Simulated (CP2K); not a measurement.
## Geometry relaxation of InSb (part 2 of 3)

The same run, continued: InSb (2 atoms in the cell); DFT, PBE, Gaussian and plane waves, basis SZV-MOLOPT-SR-GTH, GTH potentials (CP2K 2026.2); 5×5×5 k-mesh. The structure derives from an entry of the Crystallography Open Database. The geometry comes from this level: r2SCAN.

Geometry of the input (Å; fractional positions):
```
4.6380  0.0000  0.0000
2.3190  4.0166  0.0000
2.3190  1.3389  3.7869
In -0.0000  0.0000  0.0000
Sb 0.2500  0.2500  0.2500
```

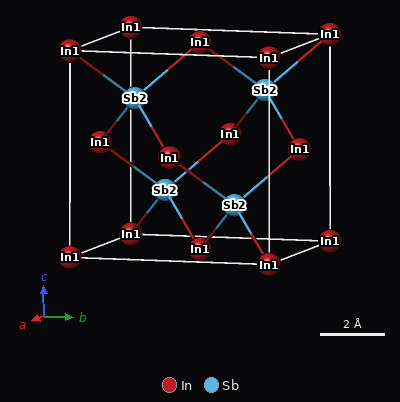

**Figure 1.** The starting structure (ball-and-stick view of the cell 4 times as large as that of the calculation, set on its symmetry axes, seen slightly off an axis; atoms are numbered from 1 in the order of the input).

**Output, continued**
```
  Overlap energy of the core charge distribution:               0.00000000061540
  Self energy of the core charge distribution:               -101.90414991614097
  Core Hamiltonian energy:                                     30.81003140823791
  Hartree energy:                                              18.13369157718112
  Exchange-correlation energy:                                 -8.87267109893844
  Electronic entropic energy:                                  -0.00002244806985
  Fermi energy:                                                 0.14988252073138

  Total energy:                                               -61.83312047711484
  Total energy (extrapolated to T->0):                        -61.83310925307991

 ENERGY| Total FORCE_EVAL ( QS ) energy [hartree]            -61.833119504199175

 FORCES| Atomic forces [hartree/bohr]
 FORCES|   Atom     x               y               z               |f|
 FORCES|      1 -7.31966453E-05 -5.62939605E-05 -4.13941785E-05   1.01194056E-04
 FORCES|      2  7.33153052E-05  5.63779046E-05  4.14538182E-05   1.01350980E-04
 FORCES| Sum     1.18659942E-07  8.39440344E-08  5.96396484E-08
 FORCES| Total atomic force                                       1.57110376E-07

 STRESS| Analytical stress tensor [bar]
 STRESS|                        x                   y                   z
 STRESS|      x        2.43016988309E+04   1.75749627292E+02   1.24402937331E+02
 STRESS|      y        1.75749627292E+02   2.40384197017E+04   1.05879995484E+02
 STRESS|      z        1.24402937331E+02   1.05879995484E+02   2.39715124378E+04
 STRESS| 1/3 Trace                                             2.41038769901E+04
 STRESS| Determinant                                           1.40021645002E+13

 STRESS| Eigenvectors and eigenvalues of the analytical stress tensor [bar]
 STRESS|                        1                   2                   3
 STRESS| Eigenvalues   2.38938641040E+04   2.39744377198E+04   2.44433291465E+04
 STRESS|      x           0.017736812846     -0.549258488045      0.835464253443
 STRESS|      y          -0.604753473680      0.659525253226      0.446429923313
 STRESS|      z           0.796215198010      0.513168153404      0.320468102610

 SPGR STRESS| Symmetrized stress tensor [GPa]
 SPGR STRESS|                        x                   y                   z
 SPGR STRESS|      x        2.40968954466E+00  -7.36752830188E-04  -5.21100864813E-04
 SPGR STRESS|      y       -7.36752830188E-04   2.41054015034E+00  -6.01712997741E-04
 SPGR STRESS|      z       -5.21100864813E-04  -6.01712997741E-04   2.41096546181E+00
 SPGR STRESS| 1/3 Trace                                             2.41039838560E+00
 SPGR STRESS| Determinant                                           1.40044598842E+01

 SPGR STRESS| Eigenvectors and eigenvalues of the symmetrized stress tensor [GPa]
 SPGR STRESS|                        1                   2                   3
 SPGR STRESS| Eigenvalues   2.40897497778E+00   2.41082918724E+00   2.41139099178E+00
 SPGR STRESS|      x           0.783979918824     -0.620786182114     -0.000054553256
 SPGR STRESS|      y           0.506837234581      0.640126540809     -0.577368192226
 SPGR STRESS|      z           0.358457116713      0.452617418852      0.816483905309

 OPT| **************************************************************************
 OPT| Step number                                                              1
 OPT| Optimization method                                                   BFGS
 OPT| Total energy [hartree]                                      -61.8331195042
 OPT| Internal pressure [bar]                                   24103.9838560340
 OPT| Effective energy change [hartree]                            -0.0000807761
 OPT| Predicted energy change [hartree]                            -0.0000413329
 OPT| Scaling factor                                                0.0000000000
 OPT| Step size                                                     0.0056874878
 OPT| Trust radius                                                  0.4724315332
 OPT| Decrease in energy                                                     YES
 OPT| Used time [s]                                                        3.545
 OPT|
 OPT| Maximum step size                                             0.0056874878
 OPT| Convergence limit for maximum step size                       0.0030000000
 OPT| Maximum step size is converged                                          NO
 OPT|
 OPT| RMS step size                                                 0.0026246568
 OPT| Convergence limit for RMS step size                           0.0015000000
 OPT| RMS step size is converged                                              NO
 OPT|
 OPT| Maximum gradient                                              0.0054582208
 OPT| Convergence limit for maximum gradient                        0.0003000000
 OPT| Maximum gradient is converged                                           NO
 OPT|
 OPT| RMS gradient                                                  0.0025188549
 OPT| Convergence limit for RMS gradient                            0.0003000000
 OPT| RMS gradient is converged                                               NO
 OPT|
 OPT| Pressure deviation [bar]                                  24103.9838560340
 OPT| Pressure tolerance [bar]                                    300.0000000000
 OPT| Pressure is converged                                                   NO
 OPT| **************************************************************************
 OPT| Estimated peak process memory after this step [MiB]                    217

 --------------------------
 OPTIMIZATION STEP:      2
 --------------------------

 CELL| Volume [angstrom^3]:                                            74.158271
 CELL| Vector a [angstrom]:       4.699     0.000     0.000   |a| =     4.698914
 CELL| Vector b [angstrom]:       2.319     4.087     0.000   |b| =     4.699038
 CELL| Vector c [angstrom]:       2.319     1.339     3.862   |c| =     4.699099
 CELL| Angle (b,c), alpha [degree]:                                    60.571297
 CELL| Angle (a,c), beta  [degree]:                                    60.429738
 CELL| Angle (a,b), gamma [degree]:                                    60.429317
 CELL| Numerically orthorhombic:                                              NO
 CELL| Periodicity                                                           XYZ

 Extrapolation method: initial_guess

 Number of electrons:                                                         18
 Number of occupied orbitals:                                                  9
 Number of molecular orbitals:                                                13

 Number of orbital functions:                                                 13
 Number of independent orbital functions:                                     13

 SCF WAVEFUNCTION OPTIMIZATION

  ------------------------------------------------------------------------------
     1 Broy./Diag. 0.30E+00    0.2     0.74943235       -61.7615893050 -6.18E+01
     2 Broy./Diag. 0.30E+00    0.3     0.01847239       -62.0667067835 -3.05E-01
     3 Broy./Diag. 0.30E+00    0.3     0.02492541       -61.9088570432  1.58E-01
     4 Broy./Diag. 0.30E+00    0.3     0.00938630       -61.8428008831  6.61E-02
     5 Broy./Diag. 0.30E+00    0.3     0.00105628       -61.8382742327  4.53E-03
     6 Broy./Diag. 0.30E+00    0.3     0.00037818       -61.8339840839  4.29E-03
     7 Broy./Diag. 0.30E+00    0.3     0.00001169       -61.8337856774  1.98E-04
     8 Broy./Diag. 0.30E+00    0.3     0.00000362       -61.8340416237 -2.56E-04
     9 Broy./Diag. 0.30E+00    0.3     0.00000016       -61.8340487086 -7.08E-06

  *** SCF run converged in     9 steps ***

  Electronic density on regular grids:        -17.9999999836        0.0000000164
  Core density on regular grids:               17.9999999969       -0.0000000031
  Total charge density on r-space grids:        0.0000000134
  Total charge density g-space grids:           0.0000000134

  Overlap energy of the core charge distribution:               0.00000000028945
  Self energy of the core charge distribution:               -101.90414991614097
  Core Hamiltonian energy:                                     30.76670817225013
  Hartree energy:                                              18.15705183992389
  Exchange-correlation energy:                                 -8.85363666373784
  Electronic entropic energy:                                  -0.00002214121116
  Fermi energy:                                                 0.13500596349420

  Total energy:                                               -61.83404870862948
  Total energy (extrapolated to T->0):                        -61.83403763802390

 ENERGY| Total FORCE_EVAL ( QS ) energy [hartree]            -61.834047905602525

 FORCES| Atomic forces [hartree/bohr]
 FORCES|   Atom     x               y               z               |f|
 FORCES|      1 -1.52021934E-03 -1.14763275E-03 -8.20009842E-04   2.07377528E-03
 FORCES|      2  1.51977667E-03  1.14726184E-03  8.19744836E-04   2.07314072E-03
 FORCES| Sum    -4.42669307E-07 -3.70911931E-07 -2.65006211E-07
 FORCES| Total atomic force                                       6.35421173E-07

 STRESS| Analytical stress tensor [bar]
 STRESS|                        x                   y                   z
 STRESS|      x        6.13273747515E+03   3.79213745619E+03   2.69879032236E+03
 STRESS|      y        3.79213745619E+03   7.76552960056E+02   2.30601664424E+03
 STRESS|      z        2.69879032236E+03   2.30601664424E+03  -8.40397238473E+02
 STRESS| 1/3 Trace                                             2.02296439891E+03
 STRESS| Determinant                                           1.70151266460E+10

 STRESS| Eigenvectors and eigenvalues of the analytical stress tensor [bar]
 STRESS|                        1                   2                   3
 STRESS| Eigenvalues  -2.47557110848E+03  -7.40270237478E+02   9.28473454269E+03
 STRESS|      x          -0.001923882160     -0.560722017261      0.828001882870
 STRESS|      y          -0.576928121917      0.676930730330      0.457076282995
 STRESS|      z           0.816792654729      0.476818210321      0.324798635291

 SPGR STRESS| Symmetrized stress tensor [GPa]
 SPGR STRESS|                        x                   y                   z
 SPGR STRESS|      x        2.06225685491E-01  -1.54533579402E-03  -1.09980924484E-03
 SPGR STRESS|      y       -1.54533579402E-03   2.08003393911E-01  -1.27027256915E-03
 SPGR STRESS|      z       -1.09980924484E-03  -1.27027256915E-03   2.08892240048E-01
 SPGR STRESS| 1/3 Trace                                             2.07707106483E-01
 SPGR STRESS| Determinant                                           8.95947932217E-03

 SPGR STRESS| Eigenvectors and eigenvalues of the symmetrized stress tensor [GPa]
 SPGR STRESS|                        1                   2                   3
 SPGR STRESS| Eigenvalues   2.04717164977E-01   2.08610561543E-01   2.09793592930E-01
 SPGR STRESS|      x           0.782652074306     -0.622458264585     -0.001199764116
 SPGR STRESS|      y           0.507406445131      0.639104969139     -0.577999600226
 SPGR STRESS|      z           0.360547403296      0.451763818020      0.816036165072

 OPT| **************************************************************************
 OPT| Step number                                                              2
 OPT| Optimization method                                                   BFGS
 OPT| Total energy [hartree]                                      -61.8340479056
 OPT| Internal pressure [bar]                                    2077.0710648323
 OPT| Effective energy change [hartree]                            -0.0009284014
 OPT| Predicted energy change [hartree]                            -0.0009443591
 OPT| Scaling factor                                                0.0000000000
 OPT| Step size                                                     0.1354037570
 OPT| Trust radius                                                  0.4724315332
 OPT| Decrease in energy                                                     YES
 OPT| Used time [s]                                                        3.353
 OPT|
 OPT| Maximum step size                                             0.1354037570
 OPT| Convergence limit for maximum step size                       0.0030000000
 OPT| Maximum step size is converged                                          NO
 OPT|
 OPT| RMS step size                                                 0.0624860063
 OPT| Convergence limit for RMS step size                           0.0015000000
 OPT| RMS step size is converged                                              NO
 OPT|
 OPT| Maximum gradient                                              0.0004869251
 OPT| Convergence limit for maximum gradient                        0.0003000000
 OPT| Maximum gradient is converged                                           NO
 OPT|
 OPT| RMS gradient                                                  0.0002247101
 OPT| Convergence limit for RMS gradient                            0.0003000000
 OPT| RMS gradient is converged                                              YES
 OPT|
 OPT| Pressure deviation [bar]                                   2077.0710648323
 OPT| Pressure tolerance [bar]                                    300.0000000000
 OPT| Pressure is converged                                                   NO
 OPT| **************************************************************************
 OPT| Estimated peak process memory after this step [MiB]                    218

 --------------------------
 OPTIMIZATION STEP:      3
 --------------------------

 CELL| Volume [angstrom^3]:                                            74.504079
 CELL| Vector a [angstrom]:       4.705     0.000     0.000   |a| =     4.704644
 CELL| Vector b [angstrom]:       2.319     4.094     0.000   |b| =     4.704793
 CELL| Vector c [angstrom]:       2.319     1.339     3.869   |c| =     4.704865
 CELL| Angle (b,c), alpha [degree]:                                    60.624140
 CELL| Angle (a,c), beta  [degree]:                                    60.469616
 CELL| Angle (a,b), gamma [degree]:                                    60.469115
 CELL| Numerically orthorhombic:                                              NO
 CELL| Periodicity                                                           XYZ

 Extrapolation method: initial_guess

 Number of electrons:                                                         18
 Number of occupied orbitals:                                                  9
 Number of molecular orbitals:                                                13

 Number of orbital functions:                                                 13
 Number of independent orbital functions:                                     13

 SCF WAVEFUNCTION OPTIMIZATION

  ------------------------------------------------------------------------------
     1 Broy./Diag. 0.30E+00    0.2     0.74607367       -61.7599251257 -6.18E+01
     2 Broy./Diag. 0.30E+00    0.3     0.01855960       -62.0673628151 -3.07E-01
     3 Broy./Diag. 0.30E+00    0.3     0.02498271       -61.9093713912  1.58E-01
     4 Broy./Diag. 0.30E+00    0.3     0.00945166       -61.8428497467  6.65E-02
     5 Broy./Diag. 0.30E+00    0.3     0.00105616       -61.8383125254  4.54E-03
     6 Broy./Diag. 0.30E+00    0.3     0.00037902       -61.8339752033  4.34E-03
     7 Broy./Diag. 0.30E+00    0.3     0.00001203       -61.8337773297  1.98E-04
     8 Broy./Diag. 0.30E+00    0.3     0.00000368       -61.8340370367 -2.60E-04
     9 Broy./Diag. 0.30E+00    0.3     0.00000016       -61.8340442422 -7.21E-06

  *** SCF run converged in     9 steps ***

  Electronic density on regular grids:        -17.9999999835        0.0000000165
  Core density on regular grids:               17.9999999970       -0.0000000030
  Total charge density on r-space grids:        0.0000000134
  Total charge density g-space grids:           0.0000000134

  Overlap energy of the core charge distribution:               0.00000000026931
  Self energy of the core charge distribution:               -101.90414991614097
  Core Hamiltonian energy:                                     30.76282928711496
  Hartree energy:                                              18.15916088785693
  Exchange-correlation energy:                                 -8.85186240960283
  Electronic entropic energy:                                  -0.00002209167366
  Fermi energy:                                                 0.13361252858064

  Total energy:                                               -61.83404424217970
  Total energy (extrapolated to T->0):                        -61.83403319634287

 ENERGY| Total FORCE_EVAL ( QS ) energy [hartree]            -61.834043474465311

 FORCES| Atomic forces [hartree/bohr]
 FORCES|   Atom     x               y               z               |f|
 FORCES|      1 -1.63355710E-03 -1.23066668E-03 -8.79961682E-04   2.22651788E-03
 FORCES|      2  1.63304996E-03  1.23027153E-03  8.79678949E-04   2.22581564E-03
 FORCES| Sum    -5.07140446E-07 -3.95152910E-07 -2.82732597E-07
 FORCES| Total atomic force                                       7.02335373E-07

 STRESS| Analytical stress tensor [bar]
 STRESS|                        x                   y                   z
 STRESS|      x        4.56045919998E+03   4.09074935227E+03   2.91316894440E+03
 STRESS|      y        4.09074935227E+03  -1.20070297189E+03   2.48964520318E+03
 STRESS|      z        2.91316894440E+03   2.48964520318E+03  -2.94776407205E+03
 STRESS| 1/3 Trace                                             1.37330718679E+02
 STRESS| Determinant                                           1.06730808895E+11

 STRESS| Eigenvectors and eigenvalues of the analytical stress tensor [bar]
 STRESS|                        1                   2                   3
 STRESS| Eigenvalues  -4.71270384475E+03  -2.84256598071E+03   7.96726198149E+03
 STRESS|      x          -0.002401721651     -0.561383240933      0.827552468749
 STRESS|      y          -0.576458216335      0.676993372436      0.457576112246
 STRESS|      z           0.817123097552      0.475950449603      0.325239931389

 SPGR STRESS| Symmetrized stress tensor [GPa]
 SPGR STRESS|                        x                   y                   z
 SPGR STRESS|      x        1.99282734400E-02  -1.63173465808E-04  -1.16199325679E-04
 SPGR STRESS|      y       -1.63173465808E-04   2.01159183761E-02  -1.34212467013E-04
 SPGR STRESS|      z       -1.16199325679E-04  -1.34212467013E-04   2.02097398061E-02
 SPGR STRESS| 1/3 Trace                                             2.00846438740E-02
 SPGR STRESS| Determinant                                           8.10041622801E-06
```

Timing: the PBE relaxation behind this (2 atoms in its input) took 21 s (wall time) on 2 threads of Arm Neoverse V1. Command: `cp2k.psmp -i run.inp`. The host was shared, so the time is rough.
